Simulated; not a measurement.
HfO2

Input

```
crystal:
  lattice:
    - [3.6043047991, 0.0, 0.0]
    - [0.0, 3.6043047991, 0.0]
    - [0.0, 0.0, 5.2639673039]
  atoms:
    - { symbol: Hf, position: [0.5, 0.4924369097, 0.5] }
    - { symbol: Hf, position: [0.0, -0.0075630903, 0.0] }
    - { symbol: O, position: [0.0, 0.5832338042, 0.6932520932] }
    - { symbol: O, position: [0.5, 0.0832338042, 0.8067479068] }
    - { symbol: O, position: [0.5, 0.0011415227, 0.3067479068] }
    - { symbol: O, position: [0.0, 0.5011415227, 0.1932520932] }
basis:
  ecutwfc: 420
kpoints:
  mp_grid: { grid: [6, 6, 4] }
hamiltonian:
  xc: pbe
scf:
  occupations: { method: gaussian, width: 0.05 }
output:
  forces: true
  stress: true
  eigenvalues: true
  write_density: true
  write_potential: true
  elf: true
  volumetric_format: npy
```

Run with:

```sh
dft run input.yaml --threads 2 --pin off --max-ram 5120MiB --backend cpu --events-out ev --progress --plain --runs-dir out
```

Below, planes, directions and counts refer to the conventional cell (a = 3.60 Å, b = 5.26 Å, c = 3.60 Å, α = 90.00°, β = 90.00°, γ = 90.00°).

Space group Pmn2₁; a cell that goes back to a database of computed crystals (as listed there, or changed since), not necessarily the ambient phase; not relaxed (largest force 0.6 eV/Å).

Computed with an electronic-structure code, DFT PBE, scalar-relativistic, plane waves, PAW.

In a PAW calculation such maps are meaningful between the atoms, not at the nuclei.

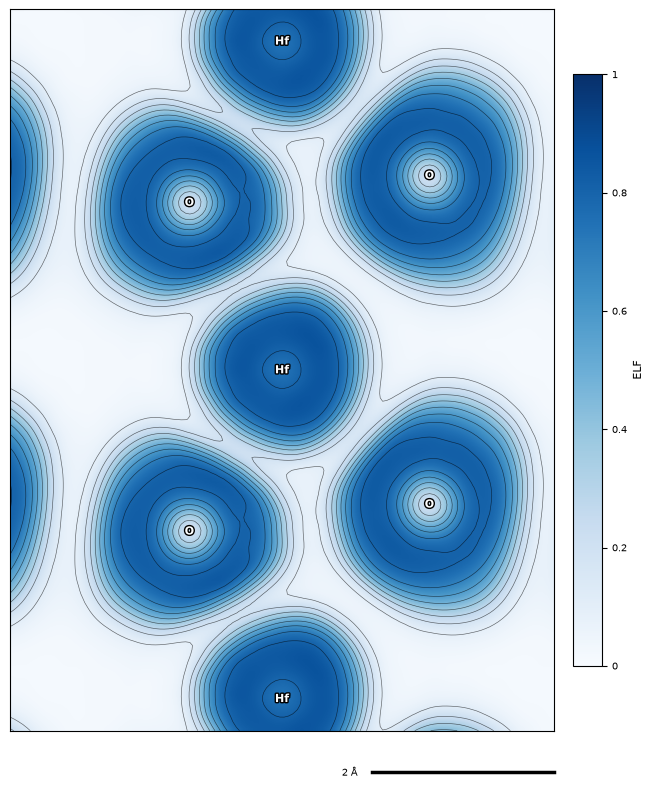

Figure 1. Electron localisation function on the (100) plane of the conventional cell.

What does the map show?

- The section cuts through Hf and O sites.
- Hf–O (2.04 Å): the ELF peaks at about 0.85 in the valence shell of O, 0.6 Å from its nucleus, and drops to about 0.20 between the two atoms: no localised pair shows between them.
- Hf–O (2.10 Å): the ELF peaks at about 0.85 in the valence shell of O, 0.6 Å from its nucleus, and drops to about 0.20 between the two atoms (no shared electron pair shows on this line).
- Hf–O (2.19 Å): the ELF peaks at about 0.85 in the valence shell of O, 0.6 Å from its nucleus, and drops to about 0.15 between the two atoms; no shared electron pair shows on this line.
- The features right at Hf lie inside the PAW spheres, where the map follows smoothed inner orbitals and isn't to be read closely.

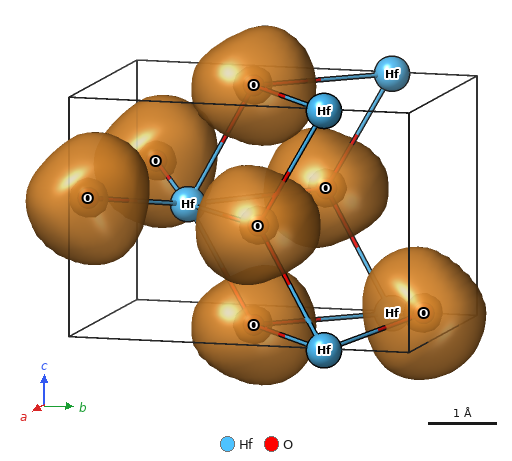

Figure 2. Isosurface of the ELF at 0.6 (orange), seen slightly off an axis. Only the valence region is drawn (cores and ρ < 0.01 e/Å³ removed). Sticks mark near contacts.

Where are the electrons localised?

The surface consists of four regions wrapped around O (the valence shell of each), counted in one cell of 6 atoms. Any copies at cell faces, edges or corners count once.

Does the calculation give a band gap?

It is gapped, with a Kohn–Sham gap of 4.4 eV on the k-point mesh, an upper bound to the gap of this method.

Time and hardware: a run of the PBE single point behind this (6 atoms in its input) took 9 s on 2 threads of Arm Neoverse V2, with a peak memory of 0.38 GiB. The host was shared, so the time is rough. The program was a development build.
